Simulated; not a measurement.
A series of calculations on YSn3

Part 1: Relaxation

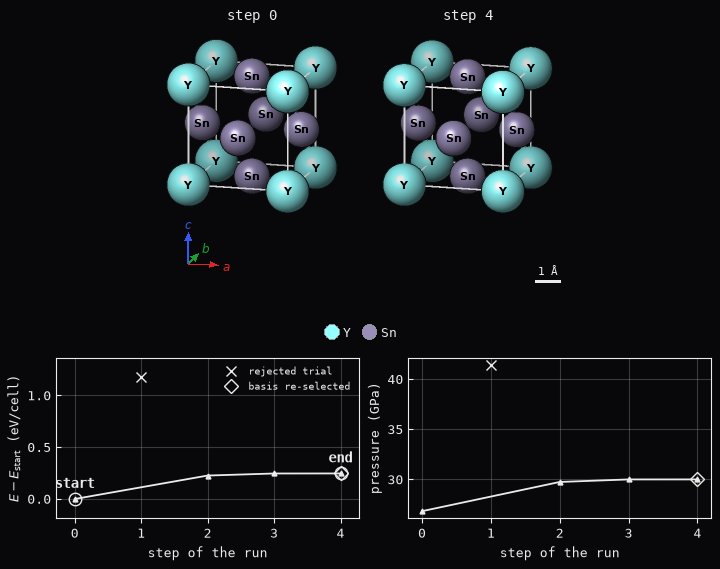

First and last geometry of a relaxation of solid YSn$_{3}$ (set up in Pm-3m), with the history of the run. Style: spheres-only. Shown: the cell of the calculation, slightly off an axis.

Case: relaxed at 30 GPa.

Computed with an electronic-structure code, DFT PBEsol, scalar-relativistic, plane waves, PAW. (plane-wave cutoff 420 eV; k-point mesh 10 × 10 × 10; occupations gaussian; smearing width 0.1 eV; target pressure 30 GPa; no spin polarisation; cell and atoms relaxed; force threshold 0.008 eV/Å; at most 50 steps)

### Did the run converge, and what did it change?

It converged. The atoms keep their places relative to the cell (all moves are under 0.005 Å). Cell: a = b = c 4.287 → 4.262 Å (−0.6 %). Volume −1.8 %. Near-neighbour distances that change, for instance: Sn–Y 3.032 → 3.014 Å, Sn–Sn 3.032 → 3.014 Å. The space group stays Pm-3m (No. 221). After 2 accepted moves (4 points after the start) the energy has risen by 0.247 eV per cell of the calculation. With the target pressure of 30 GPa, the enthalpy E + pV changes by −13.9 meV per cell of the calculation. All forces vanish by symmetry, so only the cell relaxes. The pressure goes from 26.84 to 30.01 GPa. The line search rejected the trial step at point 1 of the run, counted from 0. At 1 point the geometry stayed and the basis and grid were re-selected for the new cell (energy shift of 0.5 meV per cell of the calculation at most each time).

Part 2: Relaxation

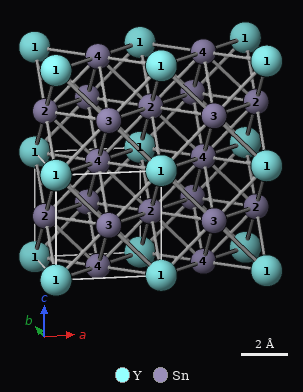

This is the input geometry for a relaxation of a crystal of YSn3 (set up in Pm-3m). A ball-and-stick model of the cell of the calculation, repeated 2 × 1 × 2 with one cell outlined, seen slightly off an axis.

Case: relaxed at -3 GPa.

Theory: DFT PBEsol, scalar-relativistic, plane waves, PAW.

The input:
```yaml
crystal:
  lattice:
    - [4.6910510864, 0.0, 0.0]
    - [0.0, 4.6910510864, 0.0]
    - [0.0, 0.0, 4.6910510864]
  atoms:
    - { symbol: "Y", position: [0.0, 0.0, 0.0] }
    - { symbol: Sn, position: [0.0, 0.5, 0.5] }
    - { symbol: Sn, position: [0.5, 0.0, 0.5] }
    - { symbol: Sn, position: [0.5, 0.5, 0.0] }
basis:
  ecutwfc: 420
kpoints:
  mp_grid: { grid: [10, 10, 10] }
hamiltonian:
  xc: pbesol
scf:
  occupations: { method: gaussian, width: 0.1 }
output:
  forces: true
  stress: true
  eigenvalues: true
relax:
  adjacent_minimum: "off"
  f_tol: 0.008
  max_steps: 50
  cell: { stress_tol: 0.08, p_target: -3.0 }
```

Launched with:
```bash
dft run input.yaml --threads 1 --pin off --max-ram 2560MiB --backend cpu --events-out ev --progress --plain --runs-dir out
```

Where does the relaxation end?

Answer. No atom moves by more than 0.005 Å relative to the cell. The volume changes by +2.5 %, with a = b = c 4.691 → 4.729 Å (+0.8 %). Near-neighbour distances that change, for instance: Y1–Sn2 3.317 → 3.344 Å, Sn2–Sn3 3.317 → 3.344 Å. The space group stays Pm-3m (No. 221). Over 2 accepted moves (3 points after the start) the energy rises by 9.4 meV per atom. With the target pressure of -3 GPa, the enthalpy E + pV changes by −2.5 meV per atom. All forces vanish by symmetry, so only the cell relaxes. The pressure goes from −1.71 to −3.02 GPa. At 1 point the geometry stayed and the basis and grid were re-selected for the new cell (energy shift of 0.1 meV per atom at most each time).

History of the run:

```csv
step,"E − E(0), meV/atom","pressure, GPa","volume, Å³/atom",note
0,0.00,-1.71,25.808,
1,13.85,-3.42,26.655,
2,9.54,-3.02,26.443,
3,9.43,-3.02,26.443,"same geometry, new basis"
```

Part 3: A change

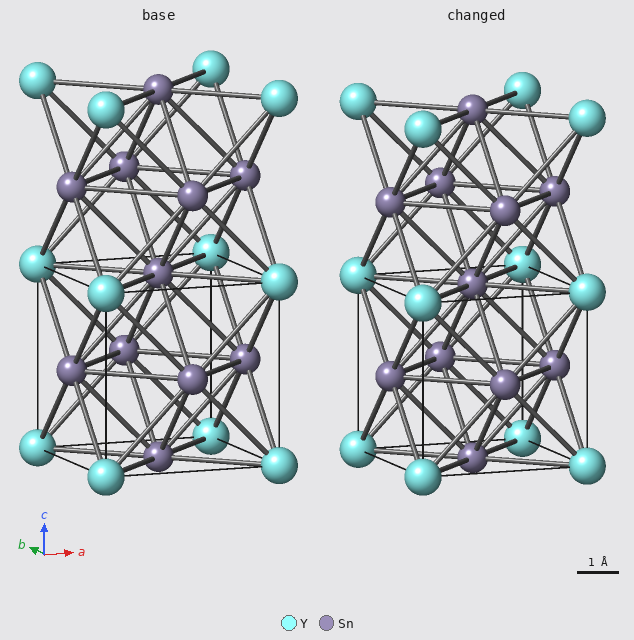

Left: a crystal of YSn$_{3}$ (set up in Pm-3m). Right: the same structure after one change, at the same scale. The picture is a ball-and-stick view of the cell of the calculation, repeated 1 × 1 × 2 with one cell outlined, seen slightly off an axis.

Computed with DFT PBEsol, scalar-relativistic, plane waves, PAW. Settings: plane-wave cutoff 420 eV; k-point mesh 10 × 10 × 10; occupations gaussian; smearing width 0.1 eV; no spin polarisation.

The crystal is put under a hydrostatic pressure of 15 GPa. Cell and atoms are relaxed at that pressure.

### How do the computed properties respond?

Energy change: +151 meV per atom. Pressure: 0.0 GPa before, 15.0 GPa after. Cell: a = b = c 4.647 → 4.403 Å (−5.3 %). Volume −14.9 %. The atoms keep their places relative to the cell (all moves are under 0.005 Å). Near-neighbour distances before and after: Sn–Y 3.286 → 3.113 Å, Sn–Sn 3.286 → 3.113 Å. The space group stays Pm-3m (No. 221).

Timing: 4 of the runs behind this (inputs of 4 atoms) took 34 to 44 s of wall time each, on one thread of Arm Neoverse V1 or Arm Neoverse V2. For example: PBEsol cell relaxation, 38 s. The hosts were shared with other jobs. The program was a development build.
